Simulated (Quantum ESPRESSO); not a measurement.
Electronic-structure run, with input and output: Ta

- system: Ta (1 atom in the cell)
- method: Kohn-Sham DFT of a periodic cell, SCAN, SG15 PBE 1.2, no spin polarisation (Quantum ESPRESSO 7.5)

The structure derives from an entry of the Crystallography Open Database.

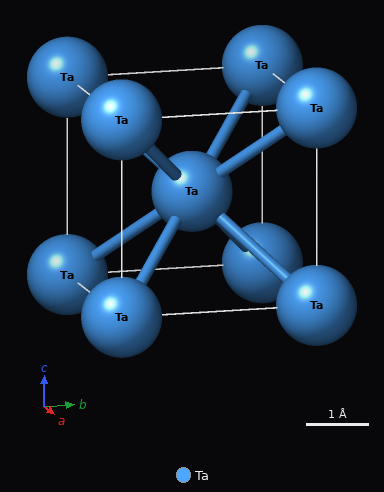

Fig. 1: The structure (ball-and-stick view of the cell 2 times as large as that of the calculation, set on its symmetry axes, seen slightly off an axis).

**Key numbers**

| quantity | value |
| --- | --- |
| outcome | converged |
| space group (tolerance 0.01 Å) | Im-3m (229) |
| electrons treated | 27 |
| free energy | −6740.4867 eV |
| Fermi energy of the self-consistent step | 29.285 eV |
| gap on the k-point mesh | none (metallic) |
| pressure | −13.04 GPa |
| largest force (length of the vector) | under 0.001 eV/Å |
| hardware | 2 threads of Arm Neoverse V1, 24 GiB of memory available, shared host |
| wall time | 3.4 min (CPU time 6.8 min) |
| peak memory | 0.22 GiB |

**Notes**

Further notes kept with the run: potentials made for another functional. Points of doubt noted for this run: coarse mesh; potentials made for another functional. Spin–orbit coupling is left out, which matters for Ta. The cell is under a tension of 13.0 GPa at this level, so it is not at its volume of zero pressure.

**The input**
```
&CONTROL
  calculation = 'scf'
  prefix = 'pwscf'
  outdir = './tmp'
  pseudo_dir = './pseudo'
  tprnfor = .true.
  tstress = .true.
  disk_io = 'low'
/
&SYSTEM
  ibrav = 0
  nat = 1
  ntyp = 1
  ecutwfc = 75
  nbnd = 21
  input_dft = 'scan'
  occupations = 'smearing'
  smearing = 'fd'
  degauss = 0.00367493
  nosym = .true.
/
&ELECTRONS
  conv_thr = 1d-08
  electron_maxstep = 120
  mixing_beta = 0.5
/
ATOMIC_SPECIES
Ta   180.9479 Ta_ONCV_PBE-1.2.upf
CELL_PARAMETERS bohr
  -3.1204669551    3.1204669551    3.1204669551
   3.1204669551   -3.1204669551    3.1204669551
   3.1204669551    3.1204669551   -3.1204669551
ATOMIC_POSITIONS bohr
Ta     0.0000000000    0.0000000000    0.0000000000
K_POINTS automatic
8 8 8 0 0 0
```

**File bands.in**
```
&CONTROL
  calculation = 'bands'
  prefix = 'pwscf'
  outdir = './tmp'
  pseudo_dir = './pseudo'
  disk_io = 'low'
  verbosity = 'high'
/
&SYSTEM
  ibrav = 0
  nat = 1
  ntyp = 1
  ecutwfc = 75
  nbnd = 21
  input_dft = 'scan'
  occupations = 'smearing'
  smearing = 'fd'
  degauss = 0.00367493
  nosym = .true.
/
&ELECTRONS
  conv_thr = 1d-08
  electron_maxstep = 120
  mixing_beta = 0.5
  diago_full_acc = .true.
  startingwfc = 'random'
/
ATOMIC_SPECIES
Ta   180.9479 Ta_ONCV_PBE-1.2.upf
CELL_PARAMETERS bohr
  -3.1204669551    3.1204669551    3.1204669551
   3.1204669551   -3.1204669551    3.1204669551
   3.1204669551    3.1204669551   -3.1204669551
ATOMIC_POSITIONS bohr
Ta     0.0000000000    0.0000000000    0.0000000000
K_POINTS crystal
60
 0.0000000000  0.0000000000  0.0000000000 1
 0.0416666667 -0.0416666667  0.0416666667 1
 0.0833333333 -0.0833333333  0.0833333333 1
 0.1250000000 -0.1250000000  0.1250000000 1
 0.1666666667 -0.1666666667  0.1666666667 1
 0.2083333333 -0.2083333333  0.2083333333 1
 0.2500000000 -0.2500000000  0.2500000000 1
 0.2916666667 -0.2916666667  0.2916666667 1
 0.3333333333 -0.3333333333  0.3333333333 1
 0.3750000000 -0.3750000000  0.3750000000 1
 0.4166666667 -0.4166666667  0.4166666667 1
 0.4583333333 -0.4583333333  0.4583333333 1
 0.5000000000 -0.5000000000  0.5000000000 1
 0.4375000000 -0.4375000000  0.5000000000 1
 0.3750000000 -0.3750000000  0.5000000000 1
 0.3125000000 -0.3125000000  0.5000000000 1
 0.2500000000 -0.2500000000  0.5000000000 1
 0.1875000000 -0.1875000000  0.5000000000 1
 0.1250000000 -0.1250000000  0.5000000000 1
 0.0625000000 -0.0625000000  0.5000000000 1
 0.0000000000  0.0000000000  0.5000000000 1
 0.0000000000  0.0000000000  0.4444444444 1
 0.0000000000  0.0000000000  0.3888888889 1
 0.0000000000  0.0000000000  0.3333333333 1
 0.0000000000  0.0000000000  0.2777777778 1
 0.0000000000  0.0000000000  0.2222222222 1
 0.0000000000  0.0000000000  0.1666666667 1
 0.0000000000  0.0000000000  0.1111111111 1
 0.0000000000  0.0000000000  0.0555555556 1
 0.0000000000  0.0000000000  0.0000000000 1
 0.0227272727  0.0227272727  0.0227272727 1
 0.0454545455  0.0454545455  0.0454545455 1
 0.0681818182  0.0681818182  0.0681818182 1
 0.0909090909  0.0909090909  0.0909090909 1
 0.1136363636  0.1136363636  0.1136363636 1
 0.1363636364  0.1363636364  0.1363636364 1
 0.1590909091  0.1590909091  0.1590909091 1
 0.1818181818  0.1818181818  0.1818181818 1
 0.2045454545  0.2045454545  0.2045454545 1
 0.2272727273  0.2272727273  0.2272727273 1
 0.2500000000  0.2500000000  0.2500000000 1
 0.2708333333  0.1875000000  0.2708333333 1
 0.2916666667  0.1250000000  0.2916666667 1
 0.3125000000  0.0625000000  0.3125000000 1
 0.3333333333  0.0000000000  0.3333333333 1
 0.3541666667 -0.0625000000  0.3541666667 1
 0.3750000000 -0.1250000000  0.3750000000 1
 0.3958333333 -0.1875000000  0.3958333333 1
 0.4166666667 -0.2500000000  0.4166666667 1
 0.4375000000 -0.3125000000  0.4375000000 1
 0.4583333333 -0.3750000000  0.4583333333 1
 0.4791666667 -0.4375000000  0.4791666667 1
 0.5000000000 -0.5000000000  0.5000000000 1
 0.2500000000  0.2500000000  0.2500000000 1
 0.2083333333  0.2083333333  0.2916666667 1
 0.1666666667  0.1666666667  0.3333333333 1
 0.1250000000  0.1250000000  0.3750000000 1
 0.0833333333  0.0833333333  0.4166666667 1
 0.0416666667  0.0416666667  0.4583333333 1
 0.0000000000  0.0000000000  0.5000000000 1
```

Run as:
```bash
OMP_NUM_THREADS=1 mpirun -n 2 pw.x -nk 2 -in pw.in > pw.out
OMP_NUM_THREADS=1 mpirun -n 2 pw.x -nk 2 -in bands.in > bands.out
```

**What the program printed**
```
This program is part of the open-source Quantum ESPRESSO suite
     for quantum simulation of materials; please cite
         "P. Giannozzi et al., J. Phys.:Condens. Matter 21 395502 (2009);
         "P. Giannozzi et al., J. Phys.:Condens. Matter 29 465901 (2017);
         "P. Giannozzi et al., J. Chem. Phys. 152 154105 (2020);
          URL
     in publications or presentations arising from this work. More details at

     IMPORTANT: XC functional enforced from input :
     Exchange-correlation= SCAN
                           (   0   0   0   0   0 263 267)
     Any further DFT definition will be discarded
     Please, verify this is what you really want

     K-points division:     npool     =       2
     Subspace diagonalization in iterative solution of the eigenvalue problem:
     a serial algorithm will be used

     G-vector sticks info
     --------------------
     sticks:   dense  smooth     PW     G-vecs:    dense   smooth      PW
     Sum         657     657    233                10641    10641    2315

     Using Slab Decomposition

     bravais-lattice index     =            0
     lattice parameter (alat)  =       5.4048  a.u.
     unit-cell volume          =     121.5399 (a.u.)^3
     number of atoms/cell      =            1
     number of atomic types    =            1
     number of electrons       =        27.00
     number of Kohn-Sham states=           21
     kinetic-energy cutoff     =      75.0000  Ry
     charge density cutoff     =     300.0000  Ry
     scf convergence threshold =      1.0E-08
     mixing beta               =       0.5000
     number of iterations used =            8  plain     mixing
     Exchange-correlation= SCAN
                           (   0   0   0   0   0 263 267)

     celldm(1)=   5.404807  celldm(2)=   0.000000  celldm(3)=   0.000000
     celldm(4)=   0.000000  celldm(5)=   0.000000  celldm(6)=   0.000000

     crystal axes: (cart. coord. in units of alat)
               a(1) = (  -0.577350   0.577350   0.577350 )
               a(2) = (   0.577350  -0.577350   0.577350 )
               a(3) = (   0.577350   0.577350  -0.577350 )

     reciprocal axes: (cart. coord. in units 2 pi/alat)
               b(1) = ( -0.000000  0.866025  0.866025 )
               b(2) = (  0.866025 -0.000000  0.866025 )
               b(3) = (  0.866025  0.866025  0.000000 )

     PseudoPot. # 1 for Ta read from file:
     Ta_ONCV_PBE-1.2.upf
     Pseudo is Norm-conserving, Zval = 27.0
     Generated using ONCVPSP code by D. R. Hamann
     Using radial grid of  602 points,  8 beta functions with:
                l(1) =   0
                l(2) =   0
                l(3) =   1
                l(4) =   1
                l(5) =   2
                l(6) =   2
                l(7) =   3
                l(8) =   3

     atomic species   valence    mass     pseudopotential
     Ta               27.00   180.94790     Ta( 1.00)

     No symmetry found

   Cartesian axes

     site n.     atom                  positions (alat units)
         1        Ta     tau(   1) = (   0.0000000   0.0000000   0.0000000  )

     number of k points=   260  Fermi-Dirac smearing, width (Ry)=  0.0037

     Number of k-points >= 100: set verbosity='high' to print them.

     Dense  grid:    10641 G-vectors     FFT dimensions: (  30,  30,  30)

     WARNING: libxc functional with ID  263 depends
      on external parameters: check the user_guide of
      QE if you need to modify them or to check their
      default values.

     Initial potential from superposition of free atoms

     starting charge      26.9106, renormalised to      27.0000
     Starting wfcs are random

     Self-consistent Calculation

     iteration #  1     ecut=    75.00 Ry     beta= 0.50
     Davidson diagonalization with overlap
     ethr =  1.00E-02,  avg # of iterations =  8.6

     total energy              =    -495.03536283 Ry
     estimated scf accuracy    <      52.32391514 Ry

     iteration #  2     ecut=    75.00 Ry     beta= 0.50
     Davidson diagonalization with overlap
     ethr =  1.00E-02,  avg # of iterations =  1.0

     total energy              =    -495.39954655 Ry
     estimated scf accuracy    <      17.48524353 Ry

     iteration #  3     ecut=    75.00 Ry     beta= 0.50
     Davidson diagonalization with overlap
     ethr =  1.00E-02,  avg # of iterations =  1.0

     total energy              =    -495.41491662 Ry
     estimated scf accuracy    <       0.19812514 Ry

     iteration #  4     ecut=    75.00 Ry     beta= 0.50
     Davidson diagonalization with overlap
     ethr =  7.34E-04,  avg # of iterations =  1.1

     total energy              =    -495.41655691 Ry
     estimated scf accuracy    <       0.00853414 Ry

     iteration #  5     ecut=    75.00 Ry     beta= 0.50
     Davidson diagonalization with overlap
     ethr =  3.16E-05,  avg # of iterations =  1.9

     total energy              =    -495.41662271 Ry
     estimated scf accuracy    <       0.00058796 Ry

     iteration #  6     ecut=    75.00 Ry     beta= 0.50
     Davidson diagonalization with overlap
     ethr =  2.18E-06,  avg # of iterations =  2.6

     total energy              =    -495.41663194 Ry
     estimated scf accuracy    <       0.00003216 Ry

     iteration #  7     ecut=    75.00 Ry     beta= 0.50
     Davidson diagonalization with overlap
     ethr =  1.19E-07,  avg # of iterations =  1.0

     total energy              =    -495.41663222 Ry
     estimated scf accuracy    <       0.00000158 Ry

     iteration #  8     ecut=    75.00 Ry     beta= 0.50
     Davidson diagonalization with overlap
     ethr =  5.84E-09,  avg # of iterations =  1.8

     total energy              =    -495.41663228 Ry
     estimated scf accuracy    <       0.00000112 Ry

     iteration #  9     ecut=    75.00 Ry     beta= 0.50
     Davidson diagonalization with overlap
     ethr =  4.16E-09,  avg # of iterations =  1.0

     total energy              =    -495.41663230 Ry
     estimated scf accuracy    <       0.00000020 Ry

     iteration # 10     ecut=    75.00 Ry     beta= 0.50
     Davidson diagonalization with overlap
     ethr =  7.29E-10,  avg # of iterations =  1.0

     End of self-consistent calculation

     Number of k-points >= 100: set verbosity='high' to print the bands.

     the Fermi energy is    29.2852 ev

!    total energy              =    -495.41663230 Ry
     estimated scf accuracy    <          8.3E-09 Ry
     smearing contrib. (-TS)   =      -0.00061517 Ry
     internal energy E=F+TS    =    -495.41601713 Ry

     The total energy is F=E-TS. E is the sum of the following terms:
     one-electron contribution =    -129.01778528 Ry
     hartree contribution      =      98.06158362 Ry
     xc contribution           =     -39.36299136 Ry
     ewald contribution        =    -425.09682411 Ry

     convergence has been achieved in  10 iterations

     Forces acting on atoms (cartesian axes, Ry/au):

     atom    1 type  1   force =     0.00000000    0.00000000    0.00000000

     Total force =     0.000000     Total SCF correction =     0.000040

     Computing stress (Cartesian axis) and pressure

          total   stress  (Ry/bohr**3)                   (kbar)     P=     -130.38
  -0.00088631  -0.00000000   0.00000000         -130.38       -0.00        0.00
  -0.00000000  -0.00088631  -0.00000000           -0.00     -130.38       -0.00
   0.00000000  -0.00000000  -0.00088631            0.00       -0.00     -130.38

=------------------------------------------------------------------------------=
   JOB DONE.
=------------------------------------------------------------------------------=
```

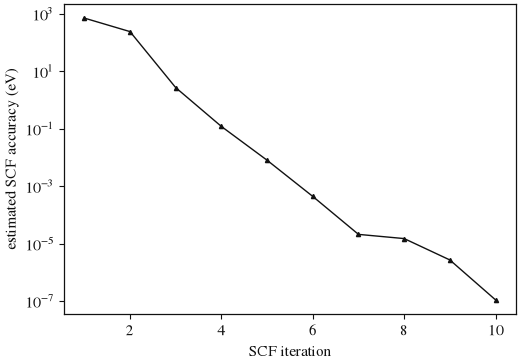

Fig. 2: Convergence of the self-consistent field: estimated SCF accuracy against the iteration. The field takes 10 iterations in all.
